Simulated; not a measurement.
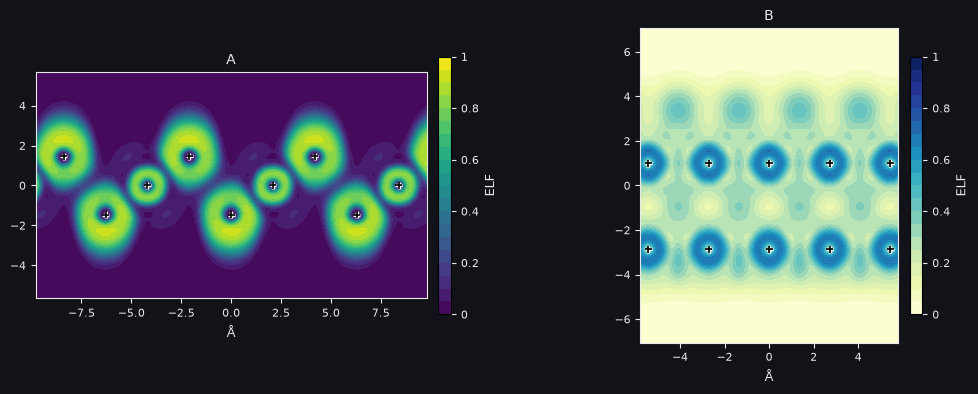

The electron localisation function of 2 systems, each on a plane through atoms (crosses mark nuclei in the plane).

Method: DFT PBE+D3(BJ), scalar-relativistic, plane waves, PAW.

System 1: ZrS2 (slab), the (110) plane of the calculation cell, a cut from vacuum to vacuum. 

System 2: Ir (slab), the (100) plane of the calculation cell, a cut from vacuum to vacuum. Relaxed with some atoms held in place (force components of up to 0.7 eV/Å remain on those); computed without spin polarisation.

```cif
data_structure
_symmetry_space_group_name_H-M 'P 1'
_symmetry_Int_Tables_number 1
_cell_length_a 5.4313
_cell_length_b 5.4313
_cell_length_c 21.7608
_cell_angle_alpha 90.000
_cell_angle_beta 90.000
_cell_angle_gamma 90.000
_cell_volume 641.93
loop_
_atom_site_label
_atom_site_type_symbol
_atom_site_fract_x
_atom_site_fract_y
_atom_site_fract_z
_atom_site_occupancy
Ir1 Ir 0.25000 0.25000 0.36763 1
Ir2 Ir 0.25000 0.75000 0.36763 1
Ir3 Ir 0.75000 0.25000 0.36763 1
Ir4 Ir 0.75000 0.75000 0.36763 1
Ir5 Ir 0.50000 0.50000 0.45588 1
Ir6 Ir 0.50000 0.00000 0.45588 1
Ir7 Ir 0.00000 0.50000 0.45588 1
Ir8 Ir 0.00000 0.00000 0.45588 1
Ir9 Ir 0.75000 0.75000 0.54505 1
Ir10 Ir 0.75000 0.25000 0.54505 1
Ir11 Ir 0.25000 0.75000 0.54505 1
Ir12 Ir 0.25000 0.25000 0.54505 1
Ir13 Ir 0.00000 0.00000 0.62996 1
Ir14 Ir 0.00000 0.50000 0.62996 1
Ir15 Ir 0.50000 0.00000 0.62996 1
Ir16 Ir 0.50000 0.50000 0.62996 1
```

Q: Match each panel to its system.

A: Panel A is system 1, ZrS2: the plane holds S and Zr. Zr–S (2.56 Å): the ELF peaks at about 0.85 in the valence shell of S, 0.8 Å from its nucleus, and is about 0.40 at the midpoint. Panel B is system 2, Ir: the plane holds Ir. Ir–Ir (2.72 Å): the ELF is about 0.35 at the midpoint; no shared electron pair shows on this line.

Cost: of two timed runs behind this (PBE+D3(BJ) relaxation; inputs of 16 to 27 atoms), the shorter needed 51 s of wall time and the longer 78 s, on 4 threads of Arm Neoverse V1 or Arm Neoverse V2. Launch command: `dft run input.yaml --threads 4 --pin off --max-ram 10240MiB --backend cpu --events-out ev --progress --plain --runs-dir out`. The hosts were shared with other jobs. The program was a development build.
